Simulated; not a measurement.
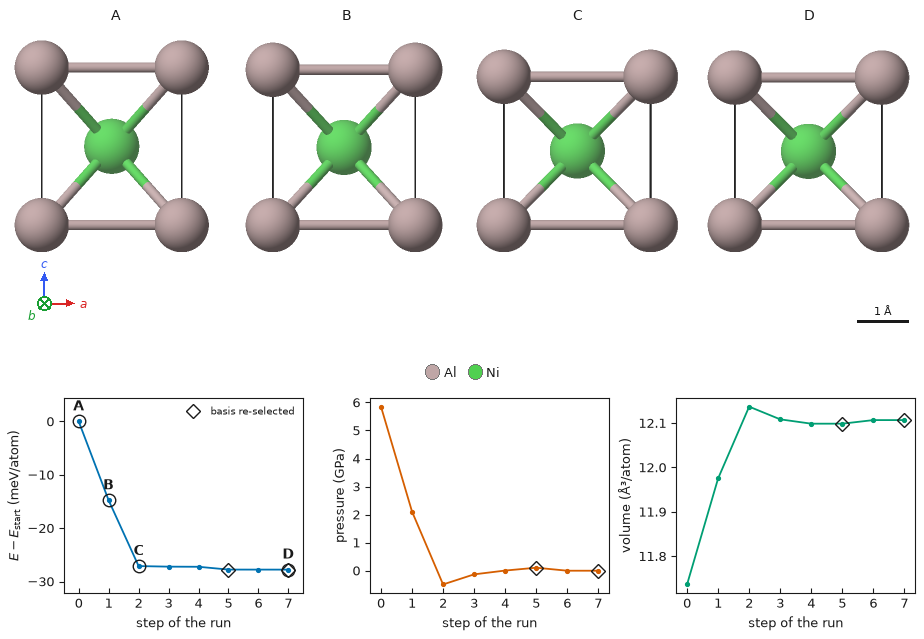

Frames of a relaxation of solid AlNi (set up in Cmmm), marked on the history of the run. The picture is a ball-and-stick view of the cell of the calculation, seen along the b axis.

Method: DFT PBE, scalar-relativistic, plane waves, PAW.

Input file:
```yaml
crystal:
  lattice:
    - [1.938694, -1.95319015, 0.0]
    - [1.938694, 1.95319015, 0.0]
    - [0.0, 0.0, 3.0994300413]
  atoms:
    - { symbol: Al, position: [0.0, 0.0, 0.0] }
    - { symbol: Ni, position: [0.5, 0.5, 0.5] }
basis:
  ecutwfc: 420
kpoints:
  mp_grid: { grid: [16, 16, 14] }
hamiltonian:
  xc: pbe
scf:
  occupations: { method: gaussian, width: 0.1 }
output:
  forces: true
  stress: true
  eigenvalues: true
  write_density: true
  write_potential: true
  elf: true
  volumetric_format: npy
relax:
  adjacent_minimum: "off"
  f_tol: 0.005
  max_steps: 80
  cell: { stress_tol: 0.05 }
```

Command:
```bash
dft run input.yaml --threads 1 --pin off --max-ram 2560MiB --backend cpu --events-out ev --progress --plain --runs-dir out
```

Describe the path.

The atoms keep their places relative to the cell (all moves are under 0.005 Å). The volume changes by +3.2 %, with a = b 2.752 → 2.889 Å (+5.0 %), c 3.099 → 2.901 Å (−6.4 %), γ 90.4° → 90.0°. Near-neighbour distances that change, for instance: Al1–Al1 2.752 → 2.889 Å, Ni2–Ni2 2.752 → 2.889 Å, Al1–Ni2 2.482 → 2.505 Å. Within 0.06 Å the space group is P4/mmm at the start and Pm-3m at the end; at a tighter tolerance it can be lower. Over 5 accepted moves (7 points after the start) the energy falls by 27.8 meV per atom. All forces vanish by symmetry, so only the cell relaxes. Pressure: 5.85 GPa at the start and 0.00 GPa at the end. The SCF was repeated twice at an unchanged geometry on a basis and grid sized afresh for the cell, which shifted the energy by 0.5 meV per atom at most. The run took 110 s on 1 thread of Arm Neoverse V1 (shared host), peak memory 0.49 GiB. Energy changes below include the shifts from bases selected anew. From step 0 to 1: volume +2.0 %, energy −14.8 meV per atom. From step 1 to 2: volume +1.4 %, energy −12.3 meV per atom. From step 2 to 7: volume −0.2 %, energy −0.7 meV per atom.

```json
{"step": "0", "E − E(0), meV/atom": "0.00", "pressure, GPa": "5.85", "volume, Å³/atom": "11.736", "note": ""}
{"step": "1", "E − E(0), meV/atom": "-14.79", "pressure, GPa": "2.11", "volume, Å³/atom": "11.975", "note": ""}
{"step": "2", "E − E(0), meV/atom": "-27.11", "pressure, GPa": "-0.49", "volume, Å³/atom": "12.137", "note": ""}
{"step": "3", "E − E(0), meV/atom": "-27.21", "pressure, GPa": "-0.13", "volume, Å³/atom": "12.108", "note": ""}
{"step": "4", "E − E(0), meV/atom": "-27.24", "pressure, GPa": "0.00", "volume, Å³/atom": "12.099", "note": ""}
{"step": "5", "E − E(0), meV/atom": "-27.76", "pressure, GPa": "0.10", "volume, Å³/atom": "12.099", "note": "same geometry, new basis"}
{"step": "6", "E − E(0), meV/atom": "-27.77", "pressure, GPa": "0.00", "volume, Å³/atom": "12.107", "note": ""}
{"step": "7", "E − E(0), meV/atom": "-27.77", "pressure, GPa": "0.00", "volume, Å³/atom": "12.107", "note": "same geometry, new basis"}
```
